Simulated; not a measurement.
Structure data:

```cif
data_structure
_symmetry_space_group_name_H-M 'P 1'
_symmetry_Int_Tables_number 1
_cell_length_a 2.9760
_cell_length_b 2.9760
_cell_length_c 2.9760
_cell_angle_alpha 90.000
_cell_angle_beta 90.000
_cell_angle_gamma 90.000
_cell_volume 26.36
loop_
_atom_site_label
_atom_site_type_symbol
_atom_site_fract_x
_atom_site_fract_y
_atom_site_fract_z
_atom_site_occupancy
Ti1 Ti 0.50000 0.50000 0.50000 1
Fe1 Fe 0.00000 0.00000 0.00000 1
```

Q: What crystal do these data define?

A: Formula: TiFe. The symmetry is that of Pm-3m (No. 221), on a primitive cubic lattice. Type of structure: caesium chloride (CsCl, B2) type. The cell holds 2 atoms (1 Ti, 1 Fe), Z = 1. About every Ti there are eight Fe in a cubic arrangement at 2.58 Å. Fe bonds to eight Ti in a cubic arrangement at 2.58 Å. Not all metal-metal contacts are counted. The bonds build a three-dimensional framework.

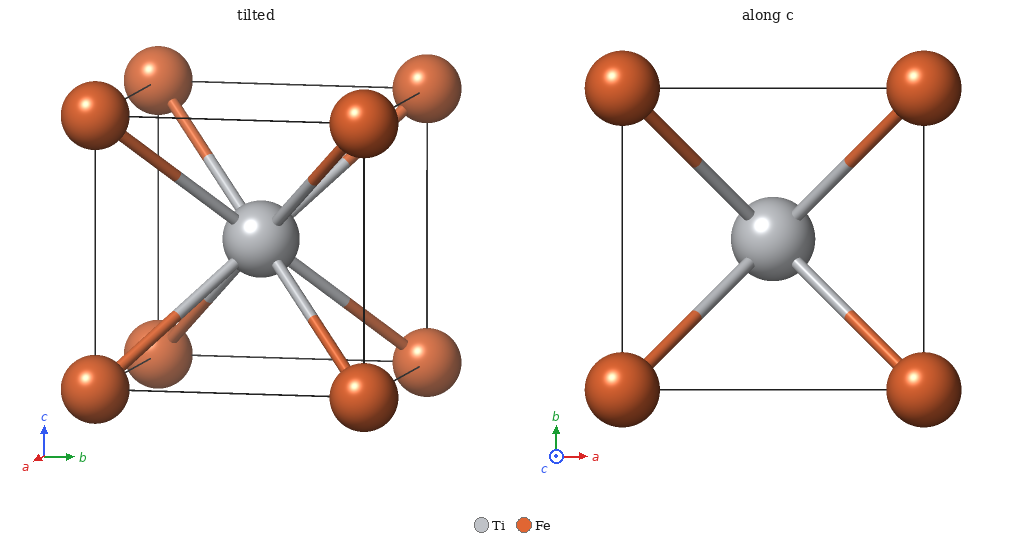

The image is a ball-and-stick drawing of a crystal, viewed slightly off an axis and along the c axis. The lines enclose the conventional unit cell; boundary atoms appear with their images.

Provenance: a structure as deposited in the Crystallography Open Database. Earlier steps of the study may have refined or changed the cell and positions. A calculation with the program used it as input.

At this level of theory the cell isn't at rest (stretched, at -4 GPa), so its distances can differ from those at equilibrium, the more so the softer the solid.

The run behind this (4 atoms in its input) took 2 s on 2 threads of Intel Xeon 6975P-C (Granite Rapids), with a peak memory of 0.48 GiB. The command was `dft run input.yaml --threads 2 --pin off --max-ram 6144MiB --backend cpu --events-out ev --progress --plain --runs-dir out`. The host was shared with other jobs. The program was a development build.
